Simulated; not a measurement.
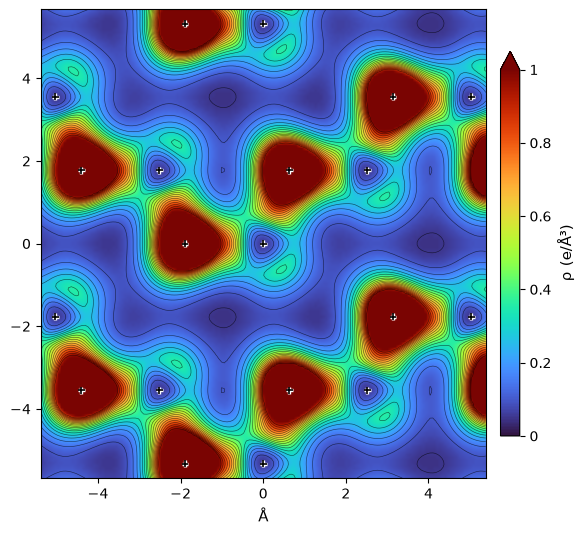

The valence charge density (pseudo) on a plane through atoms (crosses mark nuclei in the plane).

Method: DFT PBE, plane waves, PAW.

Candidates:
A. BaZrO$_{3}$, a = 4.19 Å, b = 4.19 Å, c = 4.19 Å, α = 90.00°, β = 90.00°, γ = 90.00°. Space group Pm-3m.
B. SiC, a = 3.08 Å, b = 3.08 Å, c = 10.07 Å, α = 90.00°, β = 90.00°, γ = 120.00°. Space group P6₃mc; a cell that goes back to a database of computed crystals (as listed there, or changed since), not necessarily the ambient phase.
C. Pt, a = 3.92 Å, b = 3.92 Å, c = 3.92 Å, α = 90.00°, β = 90.00°, γ = 90.00°. Space group Fm-3m.

### Which candidate gave the map?

Candidate B: SiC on the (110) plane of the conventional cell, which holds Si and C. Si–C (1.88 Å): ρ at the midpoint is about 0.89 e/Å³.

Run times: 3 timed runs behind this took 0.66 to 2.9 s of wall time each, on one thread of Arm Neoverse V1 or Arm Neoverse V2. The hosts were shared, and the program was a development build.
